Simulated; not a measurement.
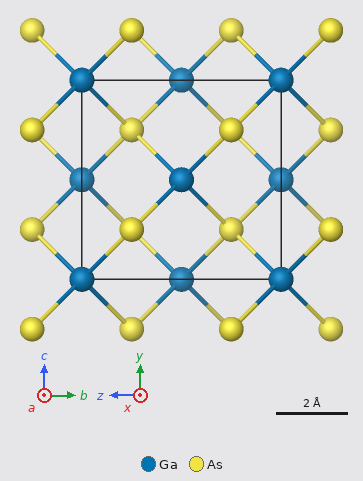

A scan of crystalline GaAs (F-43m): the cell is strained equally along x and y and separately along z, with the atoms kept at their fractional coordinates. x, y and z are the Cartesian axes of the input. The picture shows the reference cell. A ball-and-stick model of the conventional cell (4 times the calculation's cell), seen along the a axis. Lengths and directions refer to the drawn axes.

Level of theory: DFT PBE, scalar-relativistic, plane waves, PAW. Set-up: plane-wave cutoff 420 eV; k-point mesh 10 × 10 × 10; occupations gaussian; smearing width 0.05 eV; no spin polarisation. Energies (free energies at the smearing named) are counted from the cell as listed in its source, which wasn't relaxed.

Input
```yaml
crystal:
  lattice:
    - [0.0, 2.82685, 2.82685]
    - [2.82685, 0.0, 2.82685]
    - [2.82685, 2.82685, 0.0]
  atoms:
    - { symbol: Ga, position: [0.0, 0.0, 0.0] }
    - { symbol: As, position: [0.75, 0.75, 0.75] }
basis:
  ecutwfc: 420
kpoints:
  mp_grid: { grid: [10, 10, 10] }
hamiltonian:
  xc: pbe
scf:
  occupations: { method: gaussian, width: 0.05 }
output:
  forces: true
  stress: true
  eigenvalues: true
```

Command:
```bash
dft run input.yaml --threads 1 --pin off --max-ram 2560MiB --backend cpu --events-out ev --progress --plain --runs-dir out
```

Q: Predict the energy profile on a grid with rows −0.050, −0.025, 0.000, 0.025, 0.050 and columns −0.050, −0.025, 0.000, 0.025, 0.050 (strain along x and y; strain along z).

A: Rows: strain along x and y; columns: strain along z; values in meV/atom.

|  | −0.050 | −0.025 | 0.000 | 0.025 | 0.050 |
| --- | --- | --- | --- | --- | --- |
| −0.050 | 209.6 | 154.4 | 113.4 | 85.8 | 70.6 |
| −0.025 | 106.9 | 66.7 | 38.9 | 22.8 | 17.5 |
| 0.000 | 44.3 | 16.8 | 0.0 | −6.6 | −3.7 |
| 0.025 | 15.3 | −1.6 | −9.2 | −8.0 | 1.4 |
| 0.050 | 14.0 | 5.9 | 5.8 | 13.5 | 28.3 |

In pairs of (strain along x and y; strain along z): the lowest computed point lies at (0.025, 0.000) (−9.2 meV/atom), the highest at (−0.050, −0.050) (209.6 meV/atom). The valley is tilted: raising the in-plane strain is made harder by raising the strain along z. Over the ranges scanned the energy rises more along the first axis, the in-plane strain. The pressure runs from −4.7 GPa at (0.050, 0.050) to 19.7 GPa at (−0.050, −0.050). The band gap on the mesh, 0.52 eV in the reference, closes at 3 of the 25 computed points.

Time and hardware: 25 of the runs behind this (PBE single point; inputs of 2 atoms) took 3.4 to 11 s of wall time each (median 7.9 s), on one thread of Arm Neoverse V1. The hosts were shared, so the times are rough. The program was a development build.
